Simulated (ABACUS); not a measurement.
**Tune calculation of MgS (part 2 of 2)**

Continued. System: MgS (P1, 2 atoms in the cell). Method: Kohn-Sham DFT of a periodic cell, PBEsol, SPMS ONCV 1.0 PBE, no spin polarisation (ABACUS 3.10.1); cutoff 1360.57 eV, 7×7×7 k-mesh, methfessel-paxton of 0.1 eV. The structure derives from an entry of the Crystallography Open Database. It belongs to a series of runs on one base structure; here: mixing_ndim: 20.

Geometry of the input (Å; fractional positions):
```
0.0000  2.6016  2.6016
2.6016  0.0000  2.6016
2.6016  2.6016  0.0000
S  0.4588  0.5259  0.5182
Mg -0.0169  0.0228  -0.0126
```

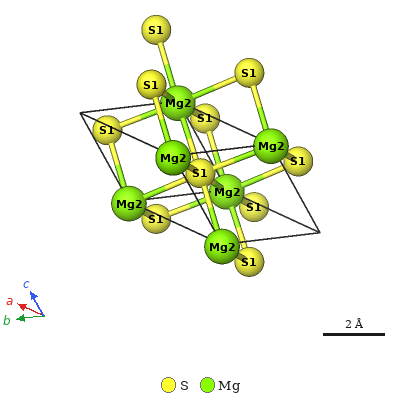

The input geometry (ball-and-stick view of the cell of the calculation, seen at an oblique angle; bonded neighbours outside the cell are drawn too; atoms are numbered from 1 in the order of the input). An atom can appear more than once, as a periodic image.

**Output, continued**
```
Find the coordinate range of the input atom(unit:lat0).
                                  min_tau = [ -18.2, -18.3, -18.3 ]
                                  max_tau = [ 23.5, 25.9, 23.4 ]
                                BoxNumber = [ 9, 9, 9 ]

 SETUP EXTENDED REAL SPACE GRID FOR GRID INTEGRATION
                          real space grid = [ 45, 45, 45 ]
                 big cell numbers in grid = [ 15, 15, 15 ]
             meshcell numbers in big cell = [ 3, 3, 3 ]
                        extended fft grid = [ 22, 22, 22 ]
                dimension of extened grid = [ 60, 60, 60 ]
                            UnitCellTotal = 125
              Atom number in sub-FFT-grid = 2
    Local orbitals number in sub-FFT-grid = 27
                                ParaV.nnr = 16660
                                 init_chg = atomic

 LCAO ALGORITHM --------------- ION=   1  ELEC=   1--------------------------------

 Density error is 0.0766589683304
----------------------------------------------------------
     Energy           Rydberg                 eV
----------------------------------------------------------
 E_KohnSham     -133.9611923465      -1822.6355267871
 E_Harris       -135.0955468473      -1838.0692115495
 E_Fermi        0.6299044494         8.5702897080
----------------------------------------------------------

 LCAO ALGORITHM --------------- ION=   1  ELEC=   2--------------------------------

 Density error is 0.0229066543107
----------------------------------------------------------
     Energy           Rydberg                 eV
----------------------------------------------------------
 E_KohnSham     -133.9796120163      -1822.8861392503
 E_Harris       -134.2197540170      -1826.1534387894
 E_Fermi        0.6513058676         8.8614709407
----------------------------------------------------------

 LCAO ALGORITHM --------------- ION=   1  ELEC=   3--------------------------------

 Density error is 0.00828559229154
----------------------------------------------------------
     Energy           Rydberg                 eV
----------------------------------------------------------
 E_KohnSham     -133.9799460373      -1822.8906838396
 E_Harris       -134.0893027685      -1824.3785584987
 E_Fermi        0.6448549636         8.7737018890
----------------------------------------------------------

 LCAO ALGORITHM --------------- ION=   1  ELEC=   4--------------------------------

 Density error is 0.000499859198196
----------------------------------------------------------
     Energy           Rydberg                 eV
----------------------------------------------------------
 E_KohnSham     -133.9799619338      -1822.8909001228
 E_Harris       -133.9785894247      -1822.8722261785
 E_Fermi        0.6434264068         8.7542653767
----------------------------------------------------------

 LCAO ALGORITHM --------------- ION=   1  ELEC=   5--------------------------------

 Density error is 5.05504745332e-05
----------------------------------------------------------
     Energy           Rydberg                 eV
----------------------------------------------------------
 E_KohnSham     -133.9799620241      -1822.8909013518
 E_Harris       -133.9809210893      -1822.9039501022
 E_Fermi        0.6434265664         8.7542675477
----------------------------------------------------------

 LCAO ALGORITHM --------------- ION=   1  ELEC=   6--------------------------------

 Density error is 7.05964997163e-06
----------------------------------------------------------
     Energy           Rydberg                 eV
----------------------------------------------------------
 E_KohnSham     -133.9799620253      -1822.8909013674
 E_Harris       -133.9800156384      -1822.8916308111
 E_Fermi        0.6434018453         8.7539311995
----------------------------------------------------------

 LCAO ALGORITHM --------------- ION=   1  ELEC=   7--------------------------------

 Density error is 1.22037366354e-06
----------------------------------------------------------
     Energy           Rydberg                 eV
----------------------------------------------------------
 E_KohnSham     -133.9799620253      -1822.8909013678
 E_Harris       -133.9799578746      -1822.8908448940
 E_Fermi        0.6433995682         8.7539002180
----------------------------------------------------------

 LCAO ALGORITHM --------------- ION=   1  ELEC=   8--------------------------------

 Density error is 3.07042584063e-07
----------------------------------------------------------
     Energy           Rydberg                 eV
----------------------------------------------------------
 E_KohnSham     -133.9799620253      -1822.8909013678
 E_Harris       -133.9799663924      -1822.8909607849
 E_Fermi        0.6433995697         8.7539002388
----------------------------------------------------------

 LCAO ALGORITHM --------------- ION=   1  ELEC=   9--------------------------------

 Density error is 2.47168560497e-08
----------------------------------------------------------
     Energy           Rydberg                 eV
----------------------------------------------------------
 E_KohnSham     -133.9799620253      -1822.8909013678
 E_KS(sigma->0) -133.9799620253      -1822.8909013678
 E_Harris       -133.9799623685      -1822.8909060378
 E_band         -24.1233053785       -328.2144077423
 E_one_elec     -74.0599861477       -1007.6378054094
 E_Hartree      37.4504836611        509.5399706465
 E_xc           -20.6989158477       -281.6231979507
 E_Ewald        -76.6715436910       -1043.1698686542
 E_entropy(-TS) 0.0000000000         0.0000000000
 E_descf        0.0000000000         0.0000000000
 E_exx          0.0000000000         0.0000000000
 E_Fermi        0.6433994870         8.7538991140
----------------------------------------------------------

 charge density convergence is achieved
 final etot is -1822.8909014 eV
 EFERMI = 8.753899114 eV

 STATE ENERGY(eV) AND OCCUPATIONS    NSPIN == 1
 1/172 kpoint (Cartesian) = 0.0000 0.0000 0.0000 (1003 pws)
       1       -68.1254     0.00583090
       2       -34.8135     0.00583090
       3       -34.8117     0.00583090
       4       -34.8111     0.00583090
       5       -6.09705     0.00583090
       6        6.62889     0.00583090
       7        6.64594     0.00583090
       8        6.65182     0.00583090
       9        10.2778   -3.46898e-89
      10        15.7289   -1.58774e-88
      11        15.7459   -1.59160e-88
      12        15.7906   -1.60178e-88

 2/172 kpoint (Cartesian) = -0.027455 0.027455 0.027455 (994 pws)
       1       -68.1253      0.0116618
       2       -34.8143      0.0116618
       3       -34.8123      0.0116618
       4       -34.8113      0.0116618
       5       -5.89626      0.0116618
       6        5.30831      0.0116618
       7        6.49752      0.0116618
       8        6.51958      0.0116618
       9        11.2815   -1.15073e-88
      10        15.2463   -2.95577e-88
      11        15.5712   -3.10370e-88
      12        15.6123   -3.12241e-88

 3/172 kpoint (Cartesian) = -0.054910 0.054910 0.054910 (992 pws)
       1       -68.1252      0.0116618
       2       -34.8168      0.0116618
       3       -34.8131      0.0116618
       4       -34.8117      0.0116618
       5       -5.37218      0.0116618
       6        3.28196      0.0116618
       7        6.23411      0.0116618
       8        6.25600      0.0116618
       9        11.7308   -1.35530e-88
      10        14.2739   -2.51305e-88
      11        14.2869   -2.51898e-88
      12        15.7130   -3.16825e-88

 4/172 kpoint (Cartesian) = -0.082365 0.082365 0.082365 (991 pws)
       1       -68.1251      0.0116618
       2       -34.8191      0.0116618
       3       -34.8135      0.0116618
       4       -34.8121      0.0116618
       5       -4.83654      0.0116618
       6        1.89001      0.0116618
       7        6.04989      0.0116618
       8        6.07175      0.0116618
       9        11.3683   -1.19025e-88
      10        13.5256   -2.17237e-88
      11        13.5368   -2.17750e-88
      12        16.6079   -3.57566e-88

 5/172 kpoint (Cartesian) = 0.027455 -0.027455 0.027455 (1001 pws)
       1       -68.1253      0.0116618
       2       -34.8137      0.0116618
       3       -34.8126      0.0116618
       4       -34.8117      0.0116618
       5       -5.89615      0.0116618
       6        5.30065      0.0116618
       7        6.51041      0.0116618
       8        6.51693      0.0116618
       9        11.2756   -1.14806e-88
      10        15.2539   -2.95925e-88
      11        15.5937   -3.11392e-88
      12        15.6212   -3.12642e-88

 6/172 kpoint (Cartesian) = 0.0000 0.0000 0.054910 (1007 pws)
       1       -68.1253      0.0116618
       2       -34.8143      0.0116618
       3       -34.8122      0.0116618
       4       -34.8120      0.0116618
       5       -5.83123      0.0116618
       6        5.36206      0.0116618
       7        6.21610      0.0116618
       8        6.22825      0.0116618
       9        11.6985   -1.34059e-88
      10        14.8043   -2.75453e-88
      11        15.0299   -2.85723e-88
      12        16.1320   -3.35898e-88

[... levels at 166 further k points ...]

 correction force for each atom along direction 1 is 3.12007e-07
 correction force for each atom along direction 2 is 8.71867e-07
 correction force for each atom along direction 3 is 1.40528e-07
------------------------------------------------------------------------------------------
 TOTAL-FORCE (eV/Angstrom)
------------------------------------------------------------------------------------------
                        S1        -0.2926849676        -0.0529435138         0.1763002856
                       Mg1         0.2926849676         0.0529435138        -0.1763002856
------------------------------------------------------------------------------------------

----------------------------------------------------------------
 TOTAL-STRESS (KBAR)
----------------------------------------------------------------
        13.5971007711        -0.2490585837         0.8488551260
        -0.2490585837         3.9255806939         0.1583645239
         0.8488551260         0.1583645239         7.4684854635
----------------------------------------------------------------
 TOTAL-PRESSURE: 8.330389 KBAR

 --------------------------------------------
 !FINAL_ETOT_IS -1822.8909013677730400 eV
 --------------------------------------------
```

**Standard output**
```
ABACUS v3.10.1

               Atomic-orbital Based Ab-initio Computation at UStc

 dft_functional readin is: pbesol
 dft_functional in pseudopot file is: PBE
 Please make sure this is what you need
 dft_functional readin is: pbesol
 dft_functional in pseudopot file is: PBE
 Please make sure this is what you need

%%%%%%%%%%%%%%%%%%%%%%%%%%%%%%%%%%%%%%%%%%%%%%%%%%%%%%%%%%%%%%%%%%%%%%%%%%%%%%%%%%%%%%%%%%%%%%%%%%%%%%%%%
 Warning: the number of valence electrons in pseudopotential > 2 for Mg: [Ne] 3s2
 Pseudopotentials with additional electrons can yield (more) accurate outcomes, but may be less efficient.
 If you're confident that your chosen pseudopotential is appropriate, you can safely ignore this warning.
%%%%%%%%%%%%%%%%%%%%%%%%%%%%%%%%%%%%%%%%%%%%%%%%%%%%%%%%%%%%%%%%%%%%%%%%%%%%%%%%%%%%%%%%%%%%%%%%%%%%%%%%%

 UNIFORM GRID DIM        : 45 * 45 * 45
 UNIFORM GRID DIM(BIG)   : 15 * 15 * 15
 ---------------------------------------------------------
 Self-consistent calculations for electrons
 ---------------------------------------------------------
 SPIN    KPOINTS         PROCESSORS  THREADS     NBASE
 1       172             4           4           27
 ---------------------------------------------------------
 Use Systematically Improvable Atomic bases
 ---------------------------------------------------------
 ELEMENT ORBITALS        NBASE       NATOM       XC
 S       2s2p1d-7au      13          1
 Mg      3s2p1d-8au      14          1
 ---------------------------------------------------------
 Initial plane wave basis and FFT box
 ---------------------------------------------------------
 -------------------------------------------
 SELF-CONSISTENT :
 -------------------------------------------
 START CHARGE      : atomic
 ITER       ETOT/eV          EDIFF/eV         DRHO
 GV1     -1.82263553e+03   0.00000000e+00   7.6659e-02
 GV2     -1.82288614e+03  -2.50612463e-01   2.2907e-02
 GV3     -1.82289068e+03  -4.54458926e-03   8.2856e-03
 GV4     -1.82289090e+03  -2.16283193e-04   4.9986e-04
 GV5     -1.82289090e+03  -1.22902771e-06   5.0550e-05
 GV6     -1.82289090e+03  -1.55862171e-08   7.0596e-06
 GV7     -1.82289090e+03  -3.89790773e-10   1.2204e-06
 GV8     -1.82289090e+03   6.96054951e-12   3.0704e-07
 GV9     -1.82289090e+03  -3.09357756e-12   2.4717e-08
----------------------------------------------------------------
 TOTAL-STRESS (KBAR)
----------------------------------------------------------------
        13.5971007711        -0.2490585837         0.8488551260
        -0.2490585837         3.9255806939         0.1583645239
         0.8488551260         0.1583645239         7.4684854635
----------------------------------------------------------------
 TOTAL-PRESSURE: 8.330389 KBAR
```

**Results in brief**

```tsv
quantity	value
outcome	converged
space group (tolerance 0.01 Å)	P1 (1)
electrons treated	16
free energy	−1822.8909 eV
Fermi energy	8.754 eV
gap on the k-point mesh	2.82 eV
pressure	0.83 GPa
largest force (length of the vector)	0.346 eV/Å
hardware	4 threads of Intel Xeon (Granite Rapids), 32 GiB of memory available, shared host
```

Points of doubt noted for this run: home made orbitals.
